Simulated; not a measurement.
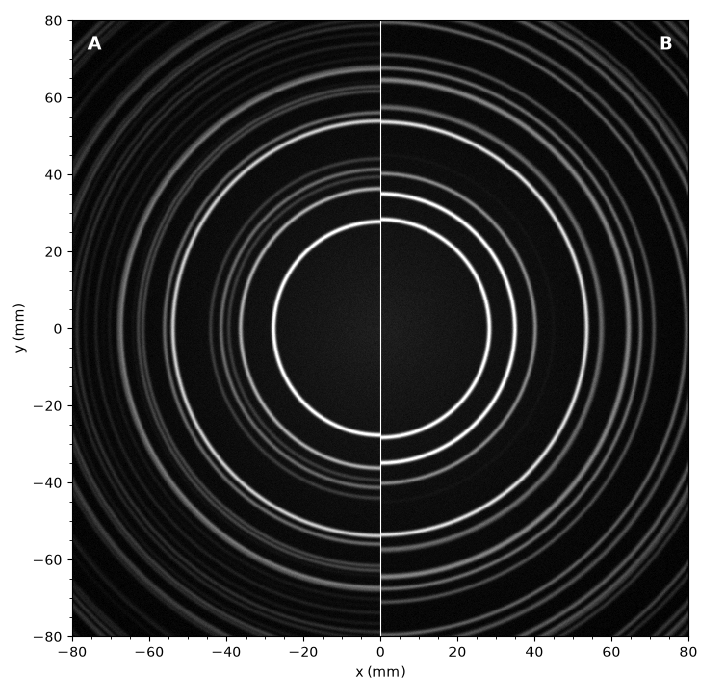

Simulated X-ray powder rings on a flat area detector normal to the beam: λ = 0.3100 Å, sample-to-detector distance 290 mm, axes in mm from the beam centre, beam polarised horizontally, for a fine-grained powder without texture. Kinematic intensities with B = 0.8 Å² for all atoms, without absorption; brightness goes as intensity to the power 0.6, clipped at the top, with counting noise. Reflections closer than the ring width show as one ring. The left and right halves show two different samples, each scaled to its strongest ring.

Structure 1:
```
Ti O
1.0
     4.60300    0.00000    0.00000
     0.00000    4.60300    0.00000
     0.00000    0.00000    2.96600
Ti O
2 4
Direct
  0.00000 0.00000 0.00000
  0.50000 0.50000 0.50000
  0.30450 0.30450 0.00000
  0.19550 0.80450 0.50000
  0.69550 0.69550 0.00000
  0.80450 0.19550 0.50000
```

Structure 2:
```yaml
crystal:
  lattice:
    - [4.50510, 0.00000, 0.00000]
    - [0.00000, 4.50510, 0.00000]
    - [0.00000, 0.00000, 3.15860]
  atoms:
    - { symbol: Ir, position: [0.00000, 0.00000, 0.00000] }
    - { symbol: Ir, position: [0.50000, 0.50000, 0.50000] }
    - { symbol: O, position: [0.30770, 0.30770, 0.00000] }
    - { symbol: O, position: [0.19230, 0.80770, 0.50000] }
    - { symbol: O, position: [0.69230, 0.69230, 0.00000] }
    - { symbol: O, position: [0.80770, 0.19230, 0.50000] }
```

All cells are input geometries of electronic-structure calculations (not necessarily at equilibrium).

Which structure gives which half?

Answer. Half A is structure 1 (TiO2): 110 at 27.7 mm (d = 3.25 Å), 101 at 36.3 mm (d = 2.49 Å), 200 at 39.3 mm (d = 2.30 Å).
Half B is structure 2 (IrO2): 110 at 28.3 mm (d = 3.19 Å), 101 at 34.9 mm (d = 2.59 Å), 200 at 40.2 mm (d = 2.25 Å), 211 at 53.6 mm (d = 1.699 Å).

Time and hardware: of two timed runs behind this (inputs of 6 atoms), the shorter took 1.4 s of wall time and the longer 15 s, on 2 threads of Arm Neoverse V2 (where recorded). Some hosts were shared, and the program was a development build.
